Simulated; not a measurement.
**V2O3: geometry relaxation (part 1 of 3)**

- system: V2O3 (C2/c, 10 atoms in the cell)
- method: DFT, PBE, plane-wave PAW, default files, scalar-relativistic, frozen cores, spin-polarised

Its volume is 1.06 times that of the source entry. It belongs to a series of runs on one base structure; here: volume scaled by 1.06, ions relaxed. Figures and captions count atoms from 1; the log counts them from 0 in places.

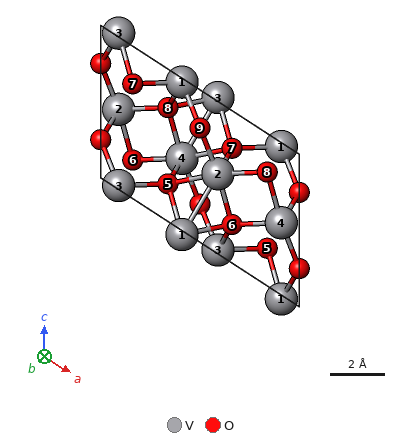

Figure 1. The input geometry (ball-and-stick view of the cell 2 times as large as that of the calculation, set on its symmetry axes, along the b axis; atoms are numbered from 1 in the order of the input). Near neighbours in the crystal (not all of them lie inside the picture): V has 6 O at 2.01 to 2.13 Å and 1 V at 2.62 Å; O has 4 V at 2.01 to 2.13 Å.

Input
```yaml
crystal:
  lattice:
    - [4.3892445009, -2.5504085334, 0.0]
    - [4.3892445009, 2.5504085334, 0.0]
    - [-3.0767703666, 0.0, 4.7410594633]
  atoms:
    - { symbol: V, position: [0.1610693378, 0.6581840457, 0.9742937557], spin: 2.0 }
    - { symbol: V, position: [0.3418159543, 0.8389306622, 0.5257062443], spin: 2.0 }
    - { symbol: V, position: [0.8389306622, 0.3418159543, 0.0257062443], spin: 2.0 }
    - { symbol: V, position: [0.6581840457, 0.1610693378, 0.4742937557], spin: 2.0 }
    - { symbol: O, position: [0.9256187, 0.7518173698, 0.2471659232] }
    - { symbol: O, position: [0.2481826302, 0.0743813, 0.2528340768] }
    - { symbol: O, position: [0.0743813, 0.2481826302, 0.7528340768] }
    - { symbol: O, position: [0.7518173698, 0.9256187, 0.7471659232] }
    - { symbol: O, position: [0.4278903575, 0.5721096425, 0.75] }
    - { symbol: O, position: [0.5721096425, 0.4278903575, 0.25] }
magnetization:
  spin_polarized: true
kpoints:
  mp_grid: { grid: [9, 9, 8] }
scf:
  occupations: { method: fermi_dirac, width: 0.05 }
hamiltonian:
  xc: pbe
  pseudopotentials: { kind: paw, frozen_core: stored }
output:
  forces: true
  stress: true
  populations: true
  efg: { quadrupole_moments_barn: { V: -0.052, O: -0.02558 } }
  write_density: true
  write_potential: true
  elf: true
  volumetric_format: npy
relax:
  f_tol: 0.02
  max_steps: 60
```

Hardware: 4 threads of Intel Xeon (Sapphire Rapids), 64 GiB of memory available, shared host.

Run as:
```bash
dft run input.yaml --threads 4 --pin off --max-ram 8192MiB --backend cpu --events-out ev --progress --plain --runs-dir out
```

Output
```
Warning: output.stress: scf.convergence.dr2_threshold = 1e-7 eV (the SCF's general default) is looser than the 1e-9 eV advised for a printed stress (1e-10 eV for each atom of the cell: 10). What an SCF threshold leaves in a stress goes as its square root, and in the free energy as the threshold itself, and one threshold admits the most on a small cell: of the crystals measured, under no hybrid functional and no lock of the moments, on runs that ended without the residual-converged pass, on stresses that held no estimate of that error, the worst erred by over 100 MPa in a component at 1e-7 eV an atom and by under 5 at 1e-10. Every solve of this run answers to scf.convergence.dr2_threshold, and the tensor of one is reported: a single SCF on the reported geometry and on this run's grids (its basis.xc_grid and basis.ecutrho_ratio typed), with scf.convergence.dr2_threshold at 1e-9 eV or tighter, prints it and tightens no other solve. Else set scf.convergence.dr2_threshold to 1e-9 eV or tighter. The threshold is an SCF's pass mark: one that does not reach it within its budget of iterations ends unconverged, or closes short of it on a stop that the run arms, and scf.convergence.dr2_threshold's page says what that costs each kind of run
Engine: dft, x86_64-unknown-linux-gnu
Pseudopotentials: kind: paw
Pseudopotential: V, paw, valence charge 13, recommended cutoff 420 eV (normal), V.paw
Pseudopotential: O, paw, valence charge 6, recommended cutoff 420 eV (normal), O.paw
Functional definition: PBE
  parameter kappa = 0.804
  parameter beta = 0.06672455060314922
  exchange = pbe_x(kappa = kappa, mu = beta*pi^2/3)
  correlation = pbe_c(beta = beta)
Crystal: 10 atoms, lattice volume = 106.146 Å³
Basis set: ecut = 420 eV, 2095 PW (Γ), exchange–correlation on 72×72×80 points (8 copies of the dense FFT grid, shifted against one another)
Bands: 58, of which v1, the nominal top of the filled ones, is band 44 counted from 1 (43 counted from 0)
Symmetry: 4 space group operations
Space group: C2/c (ITA 15), of the structure as read, at distance tolerance 4.7e-5 Å
Magnetic group: BNS 15.85 (UNI 92), of the structure as read, at distance tolerance 4.7e-5 Å
k-points: 185 of 648
Non-local potential: V, projectors of the file, l = 0: 3, l = 1: 2, l = 2: 3, l = 3: 1
Non-local potential: O, projectors of the file, l = 0: 2, l = 1: 2, l = 2: 1
PAW form: soft (Blöchl's): semilocal exchange-correlation on the pseudo side does not see the compensation charge
PAW one-centre angular grid: V, 590 points (default); XC on 64 Gauss nodes
PAW one-centre angular grid: O, 110 points (default); XC on 64 Gauss nodes
Initial density: superposition of atomic densities (chi_scale 0.1, normalization cell, long waves kept (reshape's long-wave potential 0.01 eV rms))
Starting moments: Σ|m| = 8 μB on 4 of 10 sites
Initial wavefunctions: pseudopotential atomic-orbital guess
Functional: x = pbe(κ = 0.804, μ = 0.2195149727645171), c = pbe(β = 0.06672455060314922)
SCF iter   1: F=—  HF=-15060.345677 eV  |F-HF|=—  |Δ(HF+E_count)|=         —  Δρ=4.56e-2 (↑4.56e-2 ↓3.27e-2)  dr2=4.69e0  dr2_m=3.56e-1  M=7.136 μB ∫|m|=7.663 μB  β_m=0.30  ethr=3.10e-3  ⟨swp⟩=6.4  Hψ=71236  notcnv=0  defer=1
Mixer restart at iter 1: flushing history
preconditioner: auto → Kerker (q_TF=auto, 2.644 Å⁻¹)  [metal: Δε(μ)=0.001 eV  Ē_g=9.280 eV  σ=0.050 eV  W_gap=0.01  n_scr=30 (ndim 8)  ℏωp=27.0 eV  f_vac=0.000  D(μ)=12.01/eV (n_scr^D=168)]
spin=Collinear: Kerker preconditioning applied to the charge; magnetization (m = ρ↑ − ρ↓) channel mixes plain (no charge-response kernel on spin).
SCF iter   2: F=—  HF=-15061.197253 eV  |F-HF|=—  |Δ(HF+E_count)|=   8.52e-1  Δρ=2.98e-2 (↑2.98e-2 ↓2.32e-2)  dr2=2.34e0  dr2_m=1.88e-1  M=7.114 μB ∫|m|=7.582 μB  β_m=0.59  ethr=3.10e-3  ⟨swp⟩=2.0  Hψ=28252  notcnv=0  defer=1257
SCF iter   3: F=—  HF=-15061.506890 eV  |F-HF|=—  |Δ(HF+E_count)|=   3.10e-1  Δρ=8.66e-3 (↑8.08e-3 ↓8.66e-3)  dr2=4.28e-1  dr2_m=1.16e-2  M=7.057 μB ∫|m|=7.419 μB  β_m=0.70  ethr=2.66e-3  ⟨swp⟩=2.0  Hψ=32622  notcnv=0  defer=1257
SCF iter   4: F=—  HF=-15061.428802 eV  |F-HF|=—  |Δ(HF+E_count)|=   7.81e-2  Δρ=5.97e-3 (↑5.97e-3 ↓3.38e-3)  dr2=8.78e-2  dr2_m=4.43e-3  M=6.981 μB ∫|m|=7.275 μB  β_m=0.85  ethr=4.87e-4  ⟨swp⟩=2.8  Hψ=41249  notcnv=0  defer=1406
SCF iter   5: F=—  HF=-15061.665248 eV  |F-HF|=—  |Δ(HF+E_count)|=         —  Δρ=2.50e-2 (↑2.50e-2 ↓2.25e-2)  dr2=5.12e-2  dr2_m=5.26e-1  M=5.263 μB ∫|m|=5.624 μB  β_m=1.00  ethr=9.97e-5  ⟨swp⟩=2.0  Hψ=35706  notcnv=0  defer=1405
Mixer restart at iter 5: flushing history
SCF iter   6: F=—  HF=-15061.520297 eV  |F-HF|=—  |Δ(HF+E_count)|=   1.45e-1  Δρ=3.46e-3 (↑2.07e-3 ↓3.46e-3)  dr2=8.66e-3  dr2_m=5.39e-3  M=5.124 μB ∫|m|=5.436 μB  β_m=0.85  ethr=5.68e-5  ⟨swp⟩=2.1  Hψ=41673  notcnv=0  defer=1387
SCF iter   7: F=—  HF=-15061.523244 eV  |F-HF|=—  |Δ(HF+E_count)|=   2.95e-3  Δρ=2.65e-3 (↑2.65e-3 ↓2.14e-3)  dr2=4.06e-3  dr2_m=4.57e-3  M=5.010 μB ∫|m|=5.309 μB  β_m=0.93  ethr=9.84e-6  ⟨swp⟩=2.1  Hψ=43146  notcnv=0  defer=1232
SCF iter   8: F=—  HF=-15061.523506 eV  |F-HF|=—  |Δ(HF+E_count)|=   2.62e-4  Δρ=1.35e-3 (↑9.73e-4 ↓1.35e-3)  dr2=2.82e-3  dr2_m=6.64e-4  M=4.971 μB ∫|m|=5.265 μB  β_m=0.96  ethr=4.62e-6  ⟨swp⟩=2.0  Hψ=39668  notcnv=0  defer=1232
SCF iter   9: F=—  HF=-15061.523716 eV  |F-HF|=—  |Δ(HF+E_count)|=   2.10e-4  Δρ=7.06e-4 (↑7.06e-4 ↓5.94e-4)  dr2=8.37e-4  dr2_m=1.59e-4  M=4.916 μB ∫|m|=5.201 μB  β_m=0.78  ethr=3.20e-6  ⟨swp⟩=2.0  Hψ=32740  notcnv=0  defer=1232
SCF iter  10: F=—  HF=-15061.666224 eV  |F-HF|=—  |Δ(HF+E_count)|=         —  Δρ=1.98e-2 (↑1.98e-2 ↓1.87e-2)  dr2=2.44e-2  dr2_m=3.48e-1  M=6.290 μB ∫|m|=6.472 μB  β_m=1.00  ethr=9.51e-7  ⟨swp⟩=2.0  Hψ=30115  notcnv=0  defer=1232
Mixer restart at iter 10: flushing history
SCF iter  11: F=—  HF=-15061.521370 eV  |F-HF|=—  |Δ(HF+E_count)|=   1.45e-1  Δρ=1.08e-2 (↑1.08e-2 ↓9.19e-3)  dr2=7.47e-3  dr2_m=9.40e-2  M=5.541 μB ∫|m|=5.823 μB  β_m=0.78  ethr=5.68e-5  ⟨swp⟩=2.2  Hψ=40516  notcnv=0  defer=1232
SCF iter  12: F=—  HF=-15061.520511 eV  |F-HF|=—  |Δ(HF+E_count)|=   8.59e-4  Δρ=6.16e-3 (↑5.82e-3 ↓6.16e-3)  dr2=2.64e-3  dr2_m=3.34e-2  M=5.274 μB ∫|m|=5.569 μB  β_m=0.89  ethr=8.49e-6  ⟨swp⟩=2.0  Hψ=43678  notcnv=0  defer=1230
SCF iter  13: F=—  HF=-15061.525666 eV  |F-HF|=—  |Δ(HF+E_count)|=   5.16e-3  Δρ=3.09e-3 (↑3.09e-3 ↓1.47e-3)  dr2=1.16e-2  dr2_m=2.24e-3  M=4.946 μB ∫|m|=5.234 μB  β_m=0.74  ethr=3.00e-6  ⟨swp⟩=2.5  Hψ=44201  notcnv=0  defer=1230
SCF iter  14: F=—  HF=-15061.523366 eV  |F-HF|=—  |Δ(HF+E_count)|=   2.30e-3  Δρ=6.76e-4 (↑6.76e-4 ↓5.65e-4)  dr2=1.66e-4  dr2_m=3.08e-4  M=4.914 μB ∫|m|=5.204 μB  β_m=0.82  ethr=3.00e-6  ⟨swp⟩=2.0  Hψ=42172  notcnv=0  defer=1230
SCF iter  15: F=—  HF=-15061.523477 eV  |F-HF|=—  |Δ(HF+E_count)|=         —  Δρ=2.08e-4 (↑1.89e-4 ↓2.08e-4)  dr2=2.80e-5  dr2_m=2.93e-5  M=4.931 μB ∫|m|=5.219 μB  ethr=1.88e-7  ⟨swp⟩=2.4  Hψ=35024  notcnv=0  defer=1226
Mixer restart at iter 15: flushing history
SCF iter  16: F=—  HF=-15061.523478 eV  |F-HF|=—  |Δ(HF+E_count)|=         —  Δρ=1.23e-4 (↑1.23e-4 ↓1.23e-4)  dr2=4.49e-5  dr2_m=6.06e-6  M=4.919 μB ∫|m|=5.205 μB  β_m=0.82  ethr=9.51e-7  ⟨swp⟩=6.1  Hψ=43079  notcnv=0  defer=1098
SCF iter  17: F=—  HF=-15061.523488 eV  |F-HF|=—  |Δ(HF+E_count)|=   9.52e-6  Δρ=6.74e-5 (↑6.74e-5 ↓5.17e-5)  dr2=1.65e-5  dr2_m=9.49e-7  M=4.920 μB ∫|m|=5.207 μB  β_m=0.91  ethr=5.10e-8  ⟨swp⟩=2.0  Hψ=31001  notcnv=0  defer=1098
SCF iter  18: F=—  HF=-15061.523493 eV  |F-HF|=—  |Δ(HF+E_count)|=   4.60e-6  Δρ=4.36e-5 (↑4.36e-5 ↓4.26e-5)  dr2=9.43e-6  dr2_m=1.30e-8  M=4.920 μB ∫|m|=5.207 μB  β_m=0.90  ethr=1.88e-8  ⟨swp⟩=2.0  Hψ=29928  notcnv=0  defer=1098
SCF iter  19: F=-15061.523495 eV  HF=-15061.523495 eV  |F-HF|=2.85e-7  |Δ(HF+E_count)|=   2.38e-6  Δρ=1.45e-5 (↑1.45e-5 ↓1.45e-5)  dr2=1.52e-6  dr2_m=6.11e-9  M=4.920 μB ∫|m|=5.207 μB  ethr=1.07e-8  ⟨swp⟩=7.5  Hψ=134907  notcnv=0
SCF 1 converged in 19 iterations: F = -15061.523495 eV  dr2 = 1.52e-6
  greatest PAW one-centre occupation: 1.000 electrons in one spin orbital (limit 2), on the V atom at site 3 (counted from 0), in its partial waves of l = 0
relax step   1: F+E_penalty+E_count = -15061.52349527 eV  Δ(F+E_penalty+E_count) = +0.000e0 eV  max|allowed force component| = 2.310e-1 eV/Å  Δτ_max = 0.0000 Å  (19 SCF iters, dr2 threshold 1.00e-5 eV, accepted)
Initial density: handed on by an earlier stage of this run
Starting moments: Σ|m| = 8 μB on 4 of 10 sites; this step starts from the density that it was given
Initial wavefunctions: those handed on with the density
iter 1 solved again at ethr=4.63e-6 eV; its pass at ethr=3.10e-3 eV (dr2=4.08e-3 eV) is discarded
SCF iter   1: F=—  HF=-15061.535667 eV  |F-HF|=—  |Δ(HF+E_count)|=         —  Δρ=2.82e-3 (↑2.82e-3 ↓2.54e-3)  dr2=4.26e-3  dr2_m=4.87e-3  M=5.048 μB ∫|m|=5.329 μB  β_m=0.65  ethr=4.63e-6  ⟨swp⟩=2.0  Hψ=62625  notcnv=0  defer=1261
preconditioner: auto → Kerker (q_TF=auto, 2.349 Å⁻¹)  [metal: Δε(μ)=0.000 eV  Ē_g=9.286 eV  σ=0.050 eV  W_gap=0.00  n_scr=20 (ndim 8)  ℏωp=27.0 eV  f_vac=0.028  D(μ)=6.37/eV (n_scr^D=58)]
spin=Collinear: Kerker preconditioning applied to the charge; magnetization (m = ρ↑ − ρ↓) channel mixes plain (no charge-response kernel on spin).
SCF iter   2: F=—  HF=-15061.537134 eV  |F-HF|=—  |Δ(HF+E_count)|=   1.47e-3  Δρ=1.30e-3 (↑1.30e-3 ↓1.21e-3)  dr2=8.97e-4  dr2_m=1.14e-3  M=5.070 μB ∫|m|=5.351 μB  β_m=0.65  ethr=4.63e-6  ⟨swp⟩=2.2  Hψ=31474  notcnv=0  defer=1261
SCF iter   3: F=—  HF=-15061.537470 eV  |F-HF|=—  |Δ(HF+E_count)|=   3.37e-4  Δρ=3.45e-4 (↑3.10e-4 ↓3.45e-4)  dr2=4.94e-5  dr2_m=8.79e-5  M=5.101 μB ∫|m|=5.383 μB  β_m=0.77  ethr=1.02e-6  ⟨swp⟩=2.5  Hψ=36253  notcnv=0  defer=1261
SCF iter   4: F=—  HF=-15061.537461 eV  |F-HF|=—  |Δ(HF+E_count)|=   9.07e-6  Δρ=1.17e-4 (↑1.17e-4 ↓8.96e-5)  dr2=8.68e-6  dr2_m=6.25e-6  M=5.109 μB ∫|m|=5.393 μB  β_m=0.88  ethr=5.61e-8  ⟨swp⟩=2.0  Hψ=33825  notcnv=0  defer=1261
SCF iter   5: F=—  HF=-15061.537470 eV  |F-HF|=—  |Δ(HF+E_count)|=   8.65e-6  Δρ=6.60e-5 (↑6.60e-5 ↓5.57e-5)  dr2=1.13e-5  dr2_m=3.65e-7  M=5.112 μB ∫|m|=5.396 μB  β_m=0.76  ethr=9.86e-9  ⟨swp⟩=2.0  Hψ=35418  notcnv=0  defer=1261
SCF iter   6: F=-15061.537468 eV  HF=-15061.537468 eV  |F-HF|=2.07e-7  |Δ(HF+E_count)|=   1.99e-6  Δρ=2.03e-5 (↑2.03e-5 ↓1.19e-5)  dr2=4.96e-7  dr2_m=9.78e-8  M=5.112 μB ∫|m|=5.396 μB  ethr=3.79e-9  ⟨swp⟩=7.1  Hψ=133600  notcnv=0
SCF 2 converged in 6 iterations: F = -15061.537468 eV  dr2 = 4.96e-7
[... from here on the iterations of each SCF are left out, up to the last one ...]
relax step   2: F+E_penalty+E_count = -15061.53746786 eV  Δ(F+E_penalty+E_count) = -1.397e-2 eV  max|allowed force component| = 9.006e-2 eV/Å  Δτ_max = 0.0150 Å  (6 SCF iters, dr2 threshold 3.34e-6 eV, accepted)
preconditioner: auto → Kerker (q_TF=auto, 2.349 Å⁻¹)  [metal: Δε(μ)=0.001 eV  Ē_g=9.304 eV  σ=0.050 eV  W_gap=0.00  n_scr=20 (ndim 8)  ℏωp=27.0 eV  f_vac=0.028  D(μ)=7.06/eV (n_scr^D=70)]
spin=Collinear: Kerker preconditioning applied to the charge; magnetization (m = ρ↑ − ρ↓) channel mixes plain (no charge-response kernel on spin).
SCF 3 converged in 7 iterations: F = -15061.539828 eV  dr2 = 1.98e-8
relax step   3: F+E_penalty+E_count = -15061.53982750 eV  Δ(F+E_penalty+E_count) = -2.360e-3 eV  max|allowed force component| = 3.873e-2 eV/Å  Δτ_max = 0.0075 Å  (7 SCF iters, dr2 threshold 5.07e-7 eV, accepted)
preconditioner: auto → Kerker (q_TF=auto, 2.349 Å⁻¹)  [metal: Δε(μ)=0.004 eV  Ē_g=9.314 eV  σ=0.050 eV  W_gap=0.02  n_scr=20 (ndim 8)  ℏωp=27.0 eV  f_vac=0.028  D(μ)=7.34/eV (n_scr^D=70)]
spin=Collinear: Kerker preconditioning applied to the charge; magnetization (m = ρ↑ − ρ↓) channel mixes plain (no charge-response kernel on spin).
SCF 4 converged in 8 iterations: F = -15061.539973 eV  dr2 = 2.84e-8
relax step   4: F+E_penalty+E_count = -15061.53997296 eV  Δ(F+E_penalty+E_count) = -1.455e-4 eV  max|allowed force component| = 3.914e-2 eV/Å  Δτ_max = 0.0082 Å  (8 SCF iters, accepted)
SCF iter   1: F=—  HF=-15061.540200 eV  |F-HF|=—  |Δ(HF+E_count)|=         —  Δρ=8.69e-4 (↑8.69e-4 ↓7.87e-4)  dr2=7.07e-4  dr2_m=4.79e-4  M=5.261 μB ∫|m|=5.541 μB  β_m=0.65  ethr=7.65e-6  ⟨swp⟩=2.4  Hψ=41117  notcnv=0  defer=1278
preconditioner: auto → Kerker (q_TF=auto, 2.349 Å⁻¹)  [metal: Δε(μ)=0.001 eV  Ē_g=9.317 eV  σ=0.050 eV  W_gap=0.00  n_scr=20 (ndim 8)  ℏωp=27.0 eV  f_vac=0.028  D(μ)=7.51/eV (n_scr^D=76)]
spin=Collinear: Kerker preconditioning applied to the charge; magnetization (m = ρ↑ − ρ↓) channel mixes plain (no charge-response kernel on spin).
SCF iter   2: F=—  HF=-15061.540394 eV  |F-HF|=—  |Δ(HF+E_count)|=   1.94e-4  Δρ=3.88e-4 (↑3.88e-4 ↓3.20e-4)  dr2=1.72e-4  dr2_m=7.92e-5  M=5.263 μB ∫|m|=5.543 μB  β_m=0.65  ethr=8.03e-7  ⟨swp⟩=2.2  Hψ=33820  notcnv=0  defer=1278
SCF iter   3: F=—  HF=-15061.540415 eV  |F-HF|=—  |Δ(HF+E_count)|=   2.10e-5  Δρ=1.62e-4 (↑1.62e-4 ↓1.59e-4)  dr2=1.02e-4  dr2_m=4.99e-6  M=5.266 μB ∫|m|=5.546 μB  β_m=0.59  ethr=1.96e-7  ⟨swp⟩=2.0  Hψ=31781  notcnv=0  defer=1278
SCF iter   4: F=—  HF=-15061.540396 eV  |F-HF|=—  |Δ(HF+E_count)|=   1.94e-5  Δρ=5.08e-5 (↑4.75e-5 ↓5.08e-5)  dr2=5.41e-6  dr2_m=1.46e-6  M=5.267 μB ∫|m|=5.547 μB  β_m=0.79  ethr=1.16e-7  ⟨swp⟩=2.0  Hψ=27931  notcnv=0  defer=1278
SCF iter   5: F=—  HF=-15061.540396 eV  |F-HF|=—  |Δ(HF+E_count)|=   5.37e-8  Δρ=1.28e-5 (↑1.28e-5 ↓1.15e-5)  dr2=4.00e-7  dr2_m=5.34e-8  M=5.268 μB ∫|m|=5.548 μB  β_m=0.81  ethr=6.14e-9  ⟨swp⟩=2.0  Hψ=30836  notcnv=0  defer=1278
SCF iter   6: F=-15061.540396 eV  HF=-15061.540396 eV  |F-HF|=1.81e-8  |Δ(HF+E_count)|=   4.19e-8  Δρ=5.37e-6 (↑4.51e-6 ↓5.37e-6)  dr2=7.47e-8  dr2_m=2.61e-9  M=5.268 μB ∫|m|=5.549 μB  ethr=1.14e-10  ⟨swp⟩=6.0  Hψ=124413  notcnv=0
SCF 5 converged in 6 iterations: F = -15061.540396 eV  dr2 = 7.47e-8
relax step   5: F+E_penalty+E_count = -15061.54039571 eV  Δ(F+E_penalty+E_count) = -4.227e-4 eV  max|allowed force component| = 1.131e-2 eV/Å  Δτ_max = 0.0044 Å  (6 SCF iters, accepted)
```

Cost: the run behind this (10 atoms in its input) took 2.6 min of wall time on 4 threads of Intel Xeon Platinum 8488C (Sapphire Rapids). The machine was shared, so the time is rough. The program was a development build.
